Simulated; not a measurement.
# Geometry relaxation of Tl₂CdGeTe₄ (part 1 of 2)

System: Tl₂CdGeTe₄ (I-42m, 8 atoms in the cell).
Method: DFT PBE, scalar-relativistic, plane waves, PAW, no spin polarisation.

The structure derives from an entry of the Crystallography Open Database. It belongs to a series of runs on one base structure; here: structure reported for this formula (I-42m, No. 121). Figures and captions count atoms from 1; the log counts them from 0 in places.

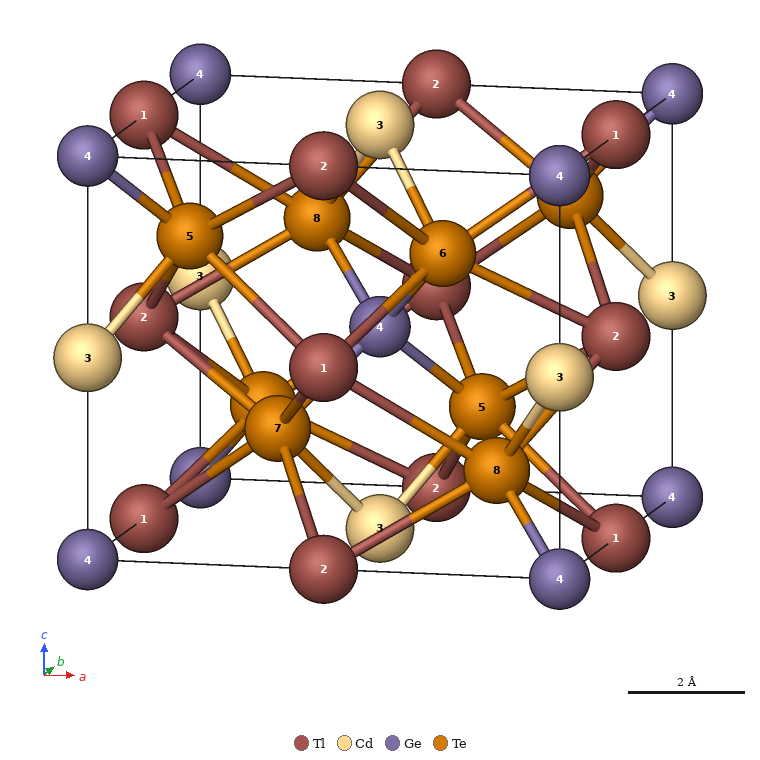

**Figure 1.** The structure as given in the input (ball-and-stick view of the cell 2 times as large as that of the calculation, set on its symmetry axes, seen slightly off an axis; atoms are numbered from 1 in the order of the input). An atom can appear more than once, as a periodic image.

Key numbers:

| quantity | value |
| --- | --- |
| outcome | converged |
| space group (tolerance 0.01 Å) | I-42m (121) |
| electrons treated | 124 |
| free energy | −63359.7276 eV |
| Fermi energy | 7.714 eV |
| gap on the k-point mesh | 0.41 eV |
| pressure | 0.01 GPa |
| final volume | 268.07 Å³ |
| largest force (length of the vector) at the end | 0.006 eV/Å |
| final cell | a = 7.085 Å, b = 7.085 Å, c = 7.085 Å, α = 104.96°, β = 104.96°, γ = 118.93° |
| hardware | 1 thread of Arm Neoverse V1, 24 GiB of memory available, shared host |
| wall time | 10 min |
| peak memory | 1.1 GiB |

Notes:

Spin–orbit coupling is left out, which matters for Tl.

Input:
```yaml
crystal:
  lattice:
    - [-4.19125, 4.19125, 3.53875]
    - [4.19125, -4.19125, 3.53875]
    - [4.19125, 4.19125, -3.53875]
  atoms:
    - { symbol: Tl, position: [0.5, 0.0, 0.5] }
    - { symbol: Tl, position: [0.0, 0.5, 0.5] }
    - { symbol: Cd, position: [0.5, 0.5, 0.0] }
    - { symbol: Ge, position: [0.0, 0.0, 0.0] }
    - { symbol: Te, position: [0.94972, 0.94972, 0.34988] }
    - { symbol: Te, position: [0.05028, 0.40016, 0.0] }
    - { symbol: Te, position: [0.59984, 0.59984, 0.65012] }
    - { symbol: Te, position: [0.40016, 0.05028, 0.0] }
basis:
  ecutwfc: 420
kpoints:
  mp_grid: { grid: [8, 8, 8] }
hamiltonian:
  xc: pbe
scf:
  occupations: { method: gaussian, width: 0.02 }
output:
  forces: true
  stress: true
  eigenvalues: true
relax:
  adjacent_minimum: "off"
  f_tol: 0.01
  max_steps: 80
  cell: { stress_tol: 0.05 }
```

Run as:
```bash
dft run input.yaml --threads 1 --pin off --max-ram 2560MiB --backend cpu --events-out ev --progress --plain --runs-dir out
```

Output:
```
Engine: dft, aarch64-unknown-linux-gnu
Pseudopotentials: kind: paw
Pseudopotential: Tl, paw, valence charge 13, recommended cutoff 420 eV (normal), Tl.paw
Pseudopotential: Cd, paw, valence charge 20, recommended cutoff 420 eV (normal), Cd.paw
Pseudopotential: Ge, paw, valence charge 14, recommended cutoff 420 eV (normal), Ge.paw
Pseudopotential: Te, paw, valence charge 16, recommended cutoff 420 eV (normal), Te.paw
Functional definition: PBE
  parameter kappa = 0.804
  parameter beta = 0.06672455060314922
  exchange = pbe_x(kappa = kappa, mu = beta*pi^2/3)
  correlation = pbe_c(beta = beta)
Crystal: 8 atoms, lattice volume = 248.655 Å³
Basis set: ecut = 420 eV, 4875 PW (Γ), exchange–correlation on 96×96×96 points (8 copies of the dense FFT grid, shifted against one another)
Bands: 75, of which v1, the nominal top of the filled ones, is band 62 counted from 1 (61 counted from 0)
Symmetry: 8 space group operations
Space group: I-42m (ITA 121), of the structure as read, at distance tolerance 6.3e-5 Å
k-points: 59 of 512 (time reversal used)
Non-local potential: Tl, projectors of the file, l = 0: 2, l = 1: 2, l = 2: 2, l = 3: 1
Non-local potential: Cd, projectors of the file, l = 0: 3, l = 1: 2, l = 2: 2, l = 3: 1
Non-local potential: Ge, projectors of the file, l = 0: 2, l = 1: 2, l = 2: 3, l = 3: 1
Non-local potential: Te, projectors of the file, l = 0: 2, l = 1: 2, l = 2: 2, l = 3: 2
PAW form: soft (Blöchl's): semilocal exchange-correlation on the pseudo side does not see the compensation charge
PAW one-centre angular grid: Tl, 590 points (default); XC on 64 Gauss nodes
PAW one-centre angular grid: Cd, 590 points (default); XC on 64 Gauss nodes
PAW one-centre angular grid: Ge, 590 points (default); XC on 64 Gauss nodes
PAW one-centre angular grid: Te, 590 points (default); XC on 64 Gauss nodes
Initial density: superposition of atomic densities (neutral atoms: chi_scale 0, normalization atom), corrected by the library's trained network
Initial wavefunctions: pseudopotential atomic-orbital guess
Functional: x = pbe(κ = 0.804, μ = 0.2195149727645171), c = pbe(β = 0.06672455060314922)
SCF iter   1: F=—  HF=-63359.611685 eV  |F-HF|=—  |Δ(HF+E_count)|=         —  Δρ=1.07e-3  dr2=4.27e-3  ethr=1.77e-3  ⟨swp⟩=6.1  Hψ=16348  notcnv=0  defer=49
preconditioner: auto → Resta (q_TF=auto, 2.430 Å⁻¹)  ε∞=4.1  [insulator: Δε(μ)=0.129 eV  Ē_g=10.794 eV  σ=0.020 eV  W_gap=1.00  n_scr=70 (ndim 8)  ℏωp=19.1 eV  f_vac=0.000  D(μ)=0.00/eV (n_scr^D=0)  ε∞_Penn≈4.1]
SCF iter   2: F=—  HF=-63359.612477 eV  |F-HF|=—  |Δ(HF+E_count)|=   7.91e-4  Δρ=6.49e-4  dr2=1.56e-3  ethr=3.44e-6  ⟨swp⟩=3.3  Hψ=9544  notcnv=0  defer=380
SCF iter   3: F=—  HF=-63359.612890 eV  |F-HF|=—  |Δ(HF+E_count)|=   4.13e-4  Δρ=2.17e-4  dr2=1.64e-4  ethr=1.25e-6  ⟨swp⟩=2.0  Hψ=6154  notcnv=0  defer=380
SCF iter   4: F=—  HF=-63359.612863 eV  |F-HF|=—  |Δ(HF+E_count)|=   2.71e-5  Δρ=7.35e-5  dr2=2.11e-5  ethr=1.33e-7  ⟨swp⟩=2.0  Hψ=7600  notcnv=0  defer=380
SCF iter   5: F=—  HF=-63359.612760 eV  |F-HF|=—  |Δ(HF+E_count)|=   1.02e-4  Δρ=3.40e-5  dr2=3.60e-6  ethr=1.70e-8  ⟨swp⟩=2.0  Hψ=6279  notcnv=0  defer=380
SCF iter   6: F=—  HF=-63359.612761 eV  |F-HF|=—  |Δ(HF+E_count)|=   2.76e-7  Δρ=1.26e-5  dr2=4.19e-7  ethr=2.91e-9  ⟨swp⟩=2.0  Hψ=6279  notcnv=0  defer=380
SCF iter   7: F=-63359.612761 eV  HF=-63359.612761 eV  |F-HF|=3.90e-8  |Δ(HF+E_count)|=   1.69e-7  Δρ=5.14e-6  dr2=5.25e-8  ethr=8.06e-11  ⟨swp⟩=10.9  Hψ=21479  notcnv=0
SCF 1 converged in 7 iterations: F = -63359.612761 eV  dr2 = 5.25e-8
  greatest PAW one-centre occupation: 1.000 electrons in one spin orbital (limit 2), on the Cd atom at site 2 (counted from 0), in its partial waves of l = 0
relax step   1: F+E_penalty+E_count = -63359.61276093 eV  Δ(F+E_penalty+E_count) = +0.000e0 eV  max|allowed force component| = 1.702e-1 eV/Å  Δτ_max = 0.0000 Å  P = +2.331 GPa  Ω = 248.655 Å³  (7 SCF iters, dr2 threshold 1.00e-7 eV, accepted)
Crystal: 8 atoms, lattice volume = 265.468 Å³
Basis set: ecut = 420 eV, 5153 PW (Γ), exchange–correlation on 96×96×96 points (8 copies of the dense FFT grid, shifted against one another)
Initial density: handed on by an earlier stage of this run
Initial wavefunctions: those handed on with the density
iter 1 solved again at ethr=9.63e-6 eV; its pass at ethr=3.10e-3 eV (dr2=1.19e-2 eV) is discarded
SCF iter   1: F=—  HF=-63359.718601 eV  |F-HF|=—  |Δ(HF+E_count)|=         —  Δρ=1.47e-3  dr2=1.28e-2  ethr=9.63e-6  ⟨swp⟩=3.2  Hψ=21544  notcnv=0
preconditioner: auto → Resta (q_TF=auto, 2.403 Å⁻¹)  ε∞=4.1  [insulator: Δε(μ)=0.240 eV  Ē_g=10.578 eV  σ=0.020 eV  W_gap=1.00  n_scr=70 (ndim 8)  ℏωp=18.5 eV  f_vac=0.001  D(μ)=0.00/eV (n_scr^D=0)  ε∞_Penn≈4.1]
SCF iter   2: F=—  HF=-63359.715878 eV  |F-HF|=—  |Δ(HF+E_count)|=   2.72e-3  Δρ=8.06e-4  dr2=3.96e-3  ethr=9.63e-6  ⟨swp⟩=2.2  Hψ=5067  notcnv=0
SCF iter   3: F=—  HF=-63359.715006 eV  |F-HF|=—  |Δ(HF+E_count)|=   8.72e-4  Δρ=1.65e-4  dr2=1.48e-4  ethr=3.19e-6  ⟨swp⟩=2.3  Hψ=5953  notcnv=0
SCF iter   4: F=—  HF=-63359.714938 eV  |F-HF|=—  |Δ(HF+E_count)|=   6.81e-5  Δρ=7.06e-5  dr2=2.19e-5  ethr=1.20e-7  ⟨swp⟩=2.0  Hψ=6661  notcnv=0
SCF iter   5: F=—  HF=-63359.714938 eV  |F-HF|=—  |Δ(HF+E_count)|=   1.10e-7  Δρ=2.87e-5  dr2=2.56e-6  ethr=1.76e-8  ⟨swp⟩=2.0  Hψ=6667  notcnv=0
SCF iter   6: F=-63359.714938 eV  HF=-63359.714938 eV  |F-HF|=2.64e-7  |Δ(HF+E_count)|=   1.80e-7  Δρ=8.72e-6  dr2=2.21e-7  ethr=6.45e-10  ⟨swp⟩=7.4  Hψ=19021  notcnv=0
SCF 2 converged in 6 iterations: F = -63359.714938 eV  dr2 = 2.21e-7
relax step   2: F+E_penalty+E_count = -63359.71493781 eV  Δ(F+E_penalty+E_count) = -1.022e-1 eV  max|allowed force component| = 1.019e-1 eV/Å  Δτ_max = 0.0078 Å  P = -0.151 GPa  Ω = 265.468 Å³  energy of the carried Pulay correction = -3.373e-3 eV  (6 SCF iters, dr2 threshold 8.00e-7 eV, accepted)
Crystal: 8 atoms, lattice volume = 267.695 Å³
Basis set: ecut = 420 eV, 5257 PW (Γ), exchange–correlation on 96×96×96 points (8 copies of the dense FFT grid, shifted against one another)
iter 1 solved again at ethr=2.68e-6 eV; its pass at ethr=3.10e-3 eV (dr2=3.33e-3 eV) is discarded
SCF iter   1: F=—  HF=-63359.724174 eV  |F-HF|=—  |Δ(HF+E_count)|=         —  Δρ=1.02e-3  dr2=3.42e-3  ethr=2.68e-6  ⟨swp⟩=2.8  Hψ=20341  notcnv=0
preconditioner: auto → Resta (q_TF=auto, 2.400 Å⁻¹)  ε∞=4.0  [insulator: Δε(μ)=0.365 eV  Ē_g=10.603 eV  σ=0.020 eV  W_gap=1.00  n_scr=70 (ndim 8)  ℏωp=18.4 eV  f_vac=0.001  D(μ)=0.00/eV (n_scr^D=0)  ε∞_Penn≈4.0]
SCF iter   2: F=—  HF=-63359.723383 eV  |F-HF|=—  |Δ(HF+E_count)|=   7.91e-4  Δρ=5.10e-4  dr2=8.60e-4  ethr=2.68e-6  ⟨swp⟩=2.8  Hψ=7571  notcnv=0
SCF iter   3: F=—  HF=-63359.723177 eV  |F-HF|=—  |Δ(HF+E_count)|=   2.06e-4  Δρ=9.18e-5  dr2=2.73e-5  ethr=6.94e-7  ⟨swp⟩=2.0  Hψ=5098  notcnv=0
SCF iter   4: F=—  HF=-63359.723062 eV  |F-HF|=—  |Δ(HF+E_count)|=   1.15e-4  Δρ=2.97e-5  dr2=2.71e-6  ethr=2.21e-8  ⟨swp⟩=2.0  Hψ=8024  notcnv=0
SCF iter   5: F=-63359.723063 eV  HF=-63359.723063 eV  |F-HF|=1.47e-7  |Δ(HF+E_count)|=   5.50e-7  Δρ=1.17e-5  dr2=4.33e-7  ethr=5.24e-10  ⟨swp⟩=7.3  Hψ=19747  notcnv=0
SCF 3 converged in 5 iterations: F = -63359.723063 eV  dr2 = 4.33e-7
relax step   3: F+E_penalty+E_count = -63359.72306257 eV  Δ(F+E_penalty+E_count) = -8.125e-3 eV  max|allowed force component| = 2.630e-2 eV/Å  Δτ_max = 0.0288 Å  P = +0.006 GPa  Ω = 267.695 Å³  energy of the carried Pulay correction = -3.804e-3 eV  (5 SCF iters, dr2 threshold 6.50e-7 eV, accepted)
Crystal: 8 atoms, lattice volume = 268.067 Å³
Basis set: ecut = 420 eV, 5249 PW (Γ), exchange–correlation on 96×96×96 points (8 copies of the dense FFT grid, shifted against one another)
iter 1 solved again at ethr=1.88e-7 eV; its pass at ethr=3.10e-3 eV (dr2=2.34e-4 eV) is discarded
SCF iter   1: F=—  HF=-63359.724129 eV  |F-HF|=—  |Δ(HF+E_count)|=         —  Δρ=2.10e-4  dr2=1.47e-4  ethr=1.88e-7  ⟨swp⟩=3.0  Hψ=20989  notcnv=0
preconditioner: auto → Resta (q_TF=auto, 2.399 Å⁻¹)  ε∞=4.0  [insulator: Δε(μ)=0.407 eV  Ē_g=10.610 eV  σ=0.020 eV  W_gap=1.00  n_scr=70 (ndim 8)  ℏωp=18.4 eV  f_vac=0.001  D(μ)=0.00/eV (n_scr^D=0)  ε∞_Penn≈4.0]
SCF iter   2: F=—  HF=-63359.724116 eV  |F-HF|=—  |Δ(HF+E_count)|=   1.26e-5  Δρ=1.18e-4  dr2=4.24e-5  ethr=1.18e-7  ⟨swp⟩=1.0  Hψ=4427  notcnv=0
SCF iter   3: F=—  HF=-63359.723991 eV  |F-HF|=—  |Δ(HF+E_count)|=   1.25e-4  Δρ=2.44e-5  dr2=1.76e-6  ethr=3.42e-8  ⟨swp⟩=2.0  Hψ=6667  notcnv=0
SCF iter   4: F=—  HF=-63359.723990 eV  |F-HF|=—  |Δ(HF+E_count)|=   1.67e-7  Δρ=9.85e-6  dr2=3.77e-7  ethr=1.42e-9  ⟨swp⟩=2.0  Hψ=6632  notcnv=0
SCF iter   5: F=—  HF=-63359.723990 eV  |F-HF|=—  |Δ(HF+E_count)|=   6.46e-8  Δρ=3.60e-6  dr2=4.85e-8  ethr=3.04e-10  ⟨swp⟩=2.1  Hψ=6626  notcnv=0
SCF iter   6: F=-63359.723990 eV  HF=-63359.723990 eV  |F-HF|=3.54e-9  |Δ(HF+E_count)|=   3.58e-8  Δρ=1.02e-6  dr2=3.07e-9  ethr=3.53e-11  ⟨swp⟩=4.2  Hψ=13806  notcnv=0
SCF 4 converged in 6 iterations: F = -63359.723990 eV  dr2 = 3.07e-9
relax step   4: F+E_penalty+E_count = -63359.72399045 eV  Δ(F+E_penalty+E_count) = -9.279e-4 eV  max|allowed force component| = 3.713e-3 eV/Å  Δτ_max = 0.0054 Å  P = +0.017 GPa  Ω = 268.067 Å³  energy of the carried Pulay correction = -3.875e-3 eV  (6 SCF iters, dr2 threshold 4.38e-8 eV, accepted)
Initial wavefunctions: pseudopotential atomic-orbital guess (no wavefunctions were taken with the density)
iter 1 solved again at ethr=1.51e-7 eV; its pass at ethr=3.10e-3 eV (dr2=1.87e-4 eV) is discarded
SCF iter   1: F=—  HF=-63359.710201 eV  |F-HF|=—  |Δ(HF+E_count)|=         —  Δρ=6.15e-4  dr2=2.93e-5  ethr=1.51e-7  ⟨swp⟩=4.0  Hψ=29539  notcnv=0
preconditioner: auto → Resta (q_TF=auto, 2.399 Å⁻¹)  ε∞=4.0  [insulator: Δε(μ)=0.410 eV  Ē_g=10.612 eV  σ=0.020 eV  W_gap=1.00  n_scr=70 (ndim 8)  ℏωp=18.4 eV  f_vac=0.001  D(μ)=0.00/eV (n_scr^D=0)  ε∞_Penn≈4.0]
SCF iter   2: F=—  HF=-63359.723083 eV  |F-HF|=—  |Δ(HF+E_count)|=   1.29e-2  Δρ=3.10e-4  dr2=6.39e-6  ethr=2.36e-8  ⟨swp⟩=2.0  Hψ=6372  notcnv=0
SCF iter   3: F=—  HF=-63359.727513 eV  |F-HF|=—  |Δ(HF+E_count)|=   4.43e-3  Δρ=3.57e-5  dr2=1.94e-7  ethr=5.16e-9  ⟨swp⟩=2.0  Hψ=6372  notcnv=0
SCF iter   4: F=—  HF=-63359.727568 eV  |F-HF|=—  |Δ(HF+E_count)|=   5.47e-5  Δρ=4.20e-6  dr2=2.78e-8  ethr=1.56e-10  ⟨swp⟩=2.0  Hψ=8024  notcnv=0
SCF iter   5: F=—  HF=-63359.727568 eV  |F-HF|=—  |Δ(HF+E_count)|=   4.02e-7  Δρ=1.09e-6  dr2=5.79e-9  ethr=2.24e-11  ⟨swp⟩=2.0  Hψ=8024  notcnv=0
SCF iter   6: F=—  HF=-63359.727568 eV  |F-HF|=—  |Δ(HF+E_count)|=  1.82e-10  Δρ=5.66e-7  dr2=1.26e-9  ethr=4.67e-12  ⟨swp⟩=2.0  Hψ=6667  notcnv=0
SCF iter   7: F=-63359.727568 eV  HF=-63359.727568 eV  |F-HF|=1.46e-11  |Δ(HF+E_count)|=   4.06e-9  Δρ=1.93e-7  dr2=7.02e-11  ethr=1.00e-12  ⟨swp⟩=3.7  Hψ=17107  notcnv=0
SCF 5 converged in 7 iterations: F = -63359.727568 eV  dr2 = 7.02e-11
relax step   5: F+E_penalty+E_count = -63359.72756835 eV  Δ(F+E_penalty+E_count) = -3.578e-3 eV  max|allowed force component| = 3.627e-3 eV/Å  Δτ_max = 0.0000 Å  P = +0.011 GPa  Ω = 268.067 Å³  stress off target by 2.71e-2 GPa  SCF on the basis re-selected at this cell (its energy is not comparable with the rows above)  (7 SCF iters)
```

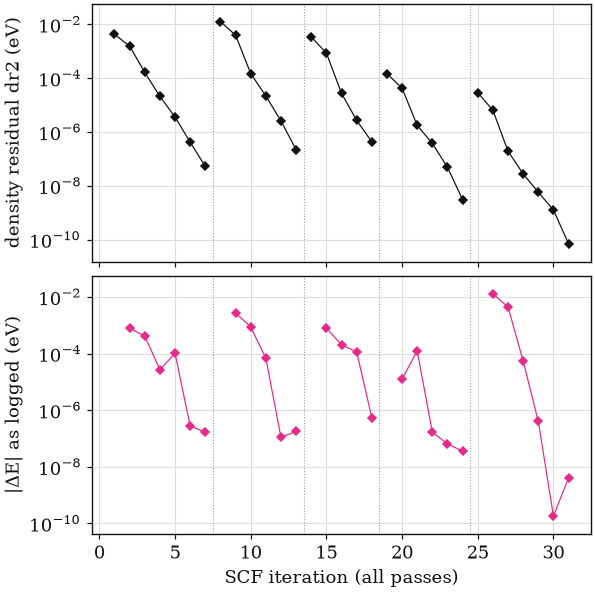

**Figure 2.** Convergence of the self-consistent field: density residual dr2 and size of the energy change against the SCF iteration. The dotted lines part the SCF passes of the relaxation: geometry steps, rejected trials and re-solves on a re-selected basis. The 5 passes take 5 to 7 iterations each, 31 in all.

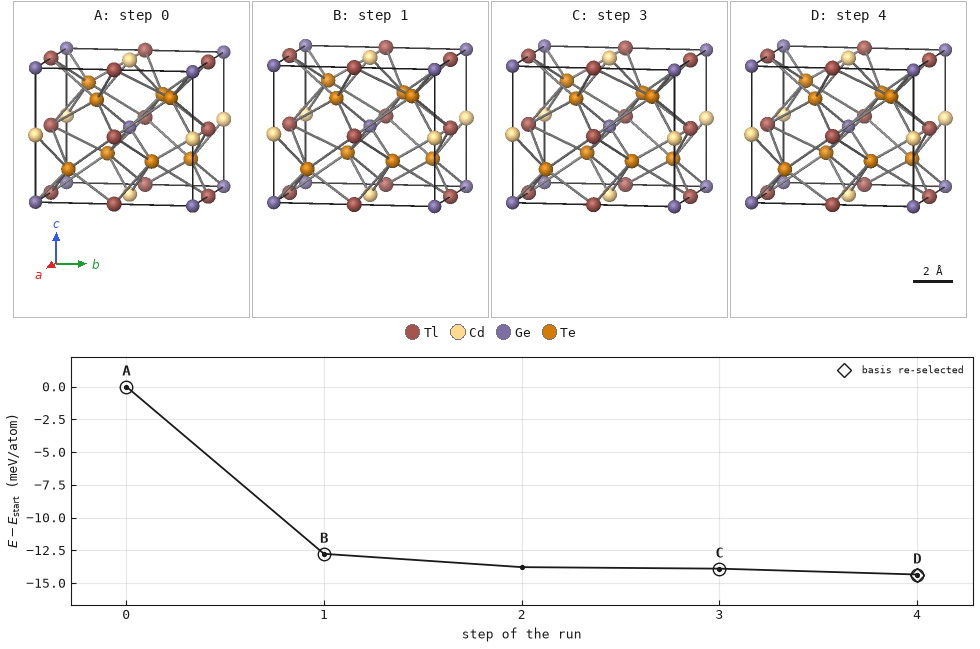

**Figure 3.** Frames of the relaxation (ball-and-stick view of the cell 2 times as large as that of the calculation, set on its symmetry axes, seen slightly off an axis) above the curves, on which the letters mark them (the first geometry is step 0 here and step 1 in the log).
